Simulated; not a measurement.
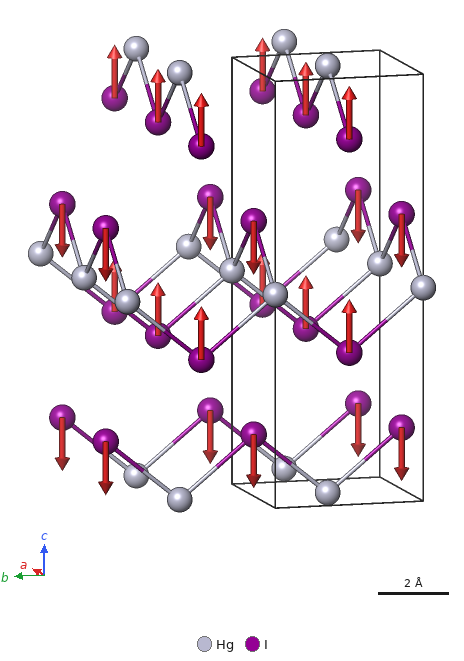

A relaxation of solid HgI$_{2}$ (set up in P4_2/nmc). The starting structure is drawn; red arrows show the displacements (the part carried along by the change of the cell is left out), magnified 50 times.

Style: ball-and-stick. Shown: the cell of the calculation, repeated 2 × 2 × 1 with one cell outlined, from a free direction.

Case: volume × 1.03, shape and atoms relaxed.

Level of theory: DFT PBE+D3(BJ), scalar-relativistic, plane waves, PAW.

Input file:
```yaml
crystal:
  lattice:
    - [4.453581346, 0.0, 0.0]
    - [0.0, 4.453581346, 0.0]
    - [0.0, 0.0, 12.4973511003]
  atoms:
    - { symbol: Hg, position: [0.5, 0.5, 0.0] }
    - { symbol: Hg, position: [0.0, 0.0, 0.5] }
    - { symbol: I, position: [0.5, 0.0, 0.1440007591] }
    - { symbol: I, position: [0.5, 0.0, 0.6440007591] }
    - { symbol: I, position: [0.0, 0.5, 0.3559992409] }
    - { symbol: I, position: [0.0, 0.5, 0.8559992409] }
basis:
  ecutwfc: 420
kpoints:
  mp_grid: { grid: [6, 6, 4] }
hamiltonian:
  xc: pbe
  dispersion: d3bj
scf:
  occupations: { method: gaussian, width: 0.02 }
output:
  forces: true
  stress: true
  eigenvalues: true
  write_density: true
  write_potential: true
  elf: true
  volumetric_format: npy
relax:
  adjacent_minimum: "off"
  f_tol: 0.01
  max_steps: 30
  cell: { stress_tol: 0.1, fix: [volume] }
```

Run as
```bash
dft run input.yaml --threads 1 --pin off --max-ram 2560MiB --backend cpu --events-out ev --progress --plain --runs-dir out
```

### What happened in the run?

After 2 accepted moves (3 points after the start) the energy has fallen by 1.5 meV per atom. The largest force component goes from 0.14 to 0.00089 eV/Å. The pressure goes from −0.75 to −0.37 GPa. The SCF was repeated once at an unchanged geometry on a basis and grid sized afresh for the cell, which shifted the energy by less than 0.05 meV per atom at most. The largest moves relative to the cell, 0.031 Å, are those of I3, I4, I5 and I6. I4 goes along −c. Hg stays in place. The drawn cell changes at constant volume: a = b 4.454 → 4.448 Å (−0.1 %), c 12.497 → 12.530 Å (+0.3 %). Among the contacts that change: Hg1–I3 2.863 → 2.844 Å. The space group stays P4_2/nmc (No. 137). The run took 2.2 min on 1 thread of Intel(R) Xeon(R) Platinum 8375C CPU @ 2.90GHz (Ice Lake), with other jobs on the host, peak memory 0.74 GiB.
